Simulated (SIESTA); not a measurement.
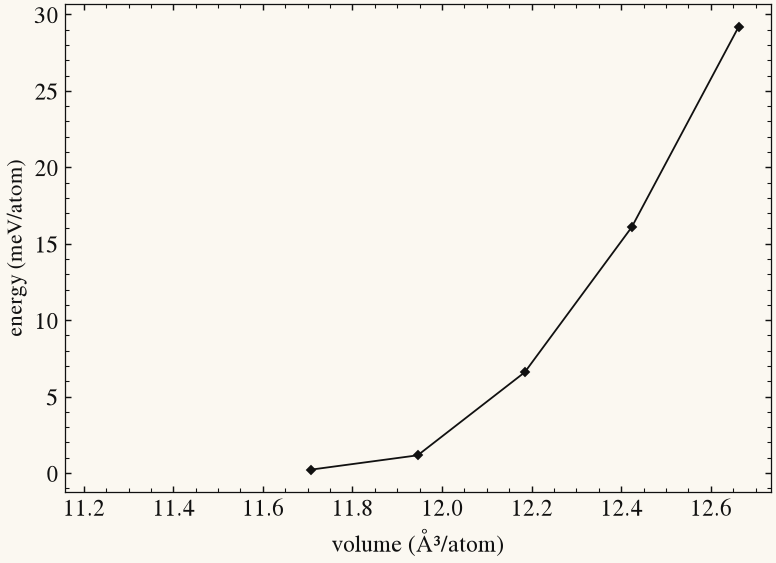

The figure shows the energy against volume for Al₂O₃, space group P-3m1 (No. 164).

The given structure:
```
CELL_PARAMETERS angstrom
3.01748 0.00000 0.00000
-1.50874 2.61322 0.00000
0.00000 0.00000 7.57464
ATOMIC_POSITIONS crystal
Al 0.00000 0.00000 0.72205
Al 0.00000 0.00000 0.27795
O 0.00000 0.00000 0.50000
O 0.66667 0.33333 0.80055
O 0.33333 0.66667 0.19945
```

Method: DFT in numerical atomic orbitals with pseudopotentials, no spin polarisation; energies at scaled volumes of the given cell, shape and fractions fixed, counted from the fit's minimum, third-order Birch-Murnaghan fit (SIESTA 5.4.2). Level: PBEsol.

- k mesh: 8×8×3
- occupations: Fermi–Dirac
- smearing width: 0.05 eV
- potentials: PseudoDojo 0.4 standard, converted to PSML, two zetas on semicore shells
- program settings: basis DZP, mesh cutoff 800 Ry

The points at volume 11.23 Å³/atom and 11.47 Å³/atom are left out of the plot. What values does the calculation give there?

```
volume (Å³/atom)  energy (meV/atom)
           11.23              14.00
           11.47               4.32
```

Caveats: mulliken charges of long orbitals; the atomic fractions, and in a volume scan the shape, are frozen while scaling, which makes layered, chain and framework solids too stiff.

Time and hardware: the PBEsol equation of state behind this (5 atoms in its input) took 19 min (wall time) on one thread of Arm Neoverse V1. The host was shared, so the time is rough.
